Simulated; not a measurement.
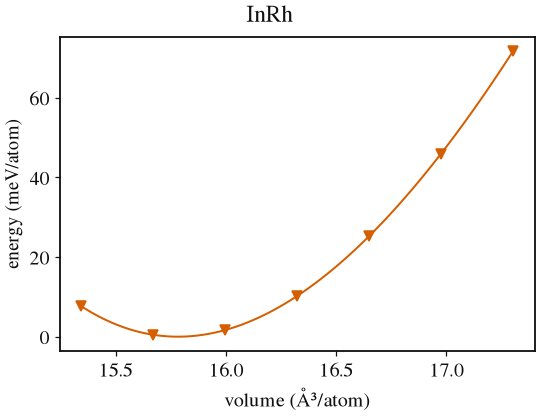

The plot gives the computed energy against volume for InRh, space group Pm-3m (No. 221).

Structure:
```
CELL_PARAMETERS angstrom
3.19600 0.00000 0.00000
0.00000 3.19600 0.00000
0.00000 0.00000 3.19600
ATOMIC_POSITIONS crystal
In 0.50000 0.50000 0.50000
Rh 0.00000 0.00000 0.00000
```

How it was computed, with an electronic-structure code: plane-wave DFT, no spin polarisation; energies at scaled volumes of the given cell, shape and fractions fixed, counted from the fit's minimum, third-order Birch-Murnaghan fit. Level: LDA.

- k mesh: 8×8×8
- occupations: Fermi–Dirac
- smearing width: 0.05 eV
- potentials: built-in PAW
- wave cutoff: 420 eV
- density cutoff: 1680 eV

This calculation gives: equilibrium volume 15.78 Å³/atom and bulk modulus 190 GPa.

Now the level changes from LDA to PBEsol. What happens?

The equilibrium volume rises from 15.78 to 16.21 Å³/atom (+2.7 %) and the bulk modulus falls from 190 to 174 GPa (−8.4 %).

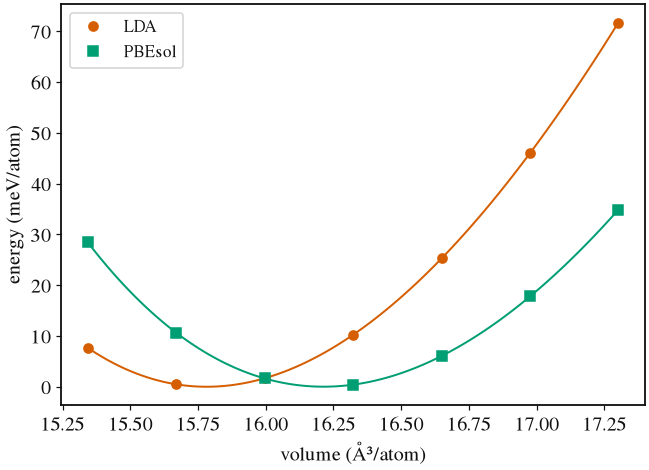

The two results together.

V0 and the bulk modulus come from third-order Birch–Murnaghan fits.

Run times: 16 timed runs behind this (inputs of 2 atoms) needed 2.5 to 28 s of wall time each (median 3.9 s), on 2 threads of Intel Xeon at 2.5 GHz (Skylake/Cascade Lake). Of these: LDA single point (7 runs), 2.5 to 4.5 s each; PBEsol equation of state, 28 s. Each time covers all that its run computed. The hosts were shared, so the times are rough. The program was a development build.
